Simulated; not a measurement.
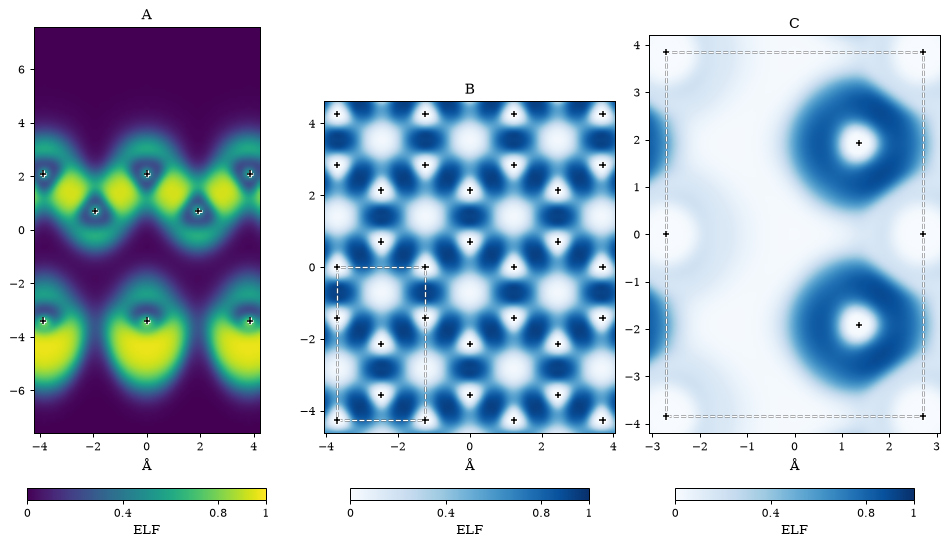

The electron localisation function of 3 systems, each on a plane through atoms (crosses mark nuclei in the plane).

Level of theory: DFT PBE, scalar-relativistic, plane waves, PAW.

System 1: Si (slab), the (010) plane of the calculation cell, a cut from vacuum to vacuum. Not relaxed (largest force 0.4 eV/Å).

```cif
data_structure
_symmetry_space_group_name_H-M 'P 1'
_symmetry_Int_Tables_number 1
_cell_length_a 3.8677
_cell_length_b 3.8677
_cell_length_c 30.8915
_cell_angle_alpha 90.000
_cell_angle_beta 90.000
_cell_angle_gamma 90.000
_cell_volume 462.11
loop_
_atom_site_label
_atom_site_type_symbol
_atom_site_fract_x
_atom_site_fract_y
_atom_site_fract_z
_atom_site_occupancy
Si1 Si 0.00000 0.50000 0.24429 1
Si2 Si 0.00000 0.00000 0.28898 1
Si3 Si 0.50000 0.00000 0.33323 1
Si4 Si 0.50000 0.50000 0.37715 1
Si5 Si 0.00000 0.50000 0.42221 1
Si6 Si 0.00000 0.00000 0.46381 1
```

System 2: C, the (001) plane of the conventional cell. Space group Fmmm; a cell that goes back to a database of computed crystals (as listed there, or changed since), not necessarily the ambient phase.

```xyz
8
Lattice="2.4666 0.0000 0.0000 0.0000 4.2721 0.0000 0.0000 0.0000 8.5275" Properties=species:S:1:pos:R:3 pbc="T T T"
C     1.2333    2.8481    4.2638
C     0.0000    3.5601    4.2638
C     1.2333    0.7120    0.0000
C     0.0000    1.4240    0.0000
C     0.0000    2.8481    0.0000
C     1.2333    3.5601    0.0000
C     0.0000    0.7120    4.2638
C     1.2333    1.4240    4.2638
```

System 3: ZnS, the (110) plane of the conventional cell. Space group F-43m.

```
Zn S
1.0
     5.44296    0.00000    0.00000
     0.00000    0.00000   -5.44296
     0.00000    5.44296    0.00000
Zn S
4 4
Direct
  0.25000 0.75000 0.25000
  0.75000 0.75000 0.75000
  0.75000 0.25000 0.25000
  0.25000 0.25000 0.75000
  0.50000 0.50000 0.00000
  0.00000 0.50000 0.50000
  0.00000 0.00000 0.00000
  0.50000 0.00000 0.50000
```

Which map belongs to which system?

Answer. Panel A is system 1, Si: the plane holds Si. Si–Si (2.38 Å): the ELF peaks at about 0.95 between the atoms. Panel B is system 2, C: the plane holds C. C–C (1.42 Å): the ELF peaks at about 0.95 between the atoms (a covalent bond). Panel C is system 3, ZnS: the plane holds Zn and S. Zn–S (2.36 Å): the ELF peaks at about 0.90 in the valence shell of S, 0.8 Å from its nucleus, and is about 0.55 at the midpoint.

Wall time of the runs: PBE cell relaxation (2 atoms), 7 s on 2 threads of Arm Neoverse V1; PBE single point (2 runs, 6 to 8 atoms), 29 to 30 s each on 1 to 4 threads of Intel Xeon at 2.5 GHz (Skylake/Cascade Lake). Launch command of the longest: `dft run input.yaml --threads 1 --pin off --max-ram 2560MiB --backend cpu --events-out ev --progress --plain --runs-dir out`. Each time covers all that its run computed. The hosts were shared, so the times are rough. The program was a development build.
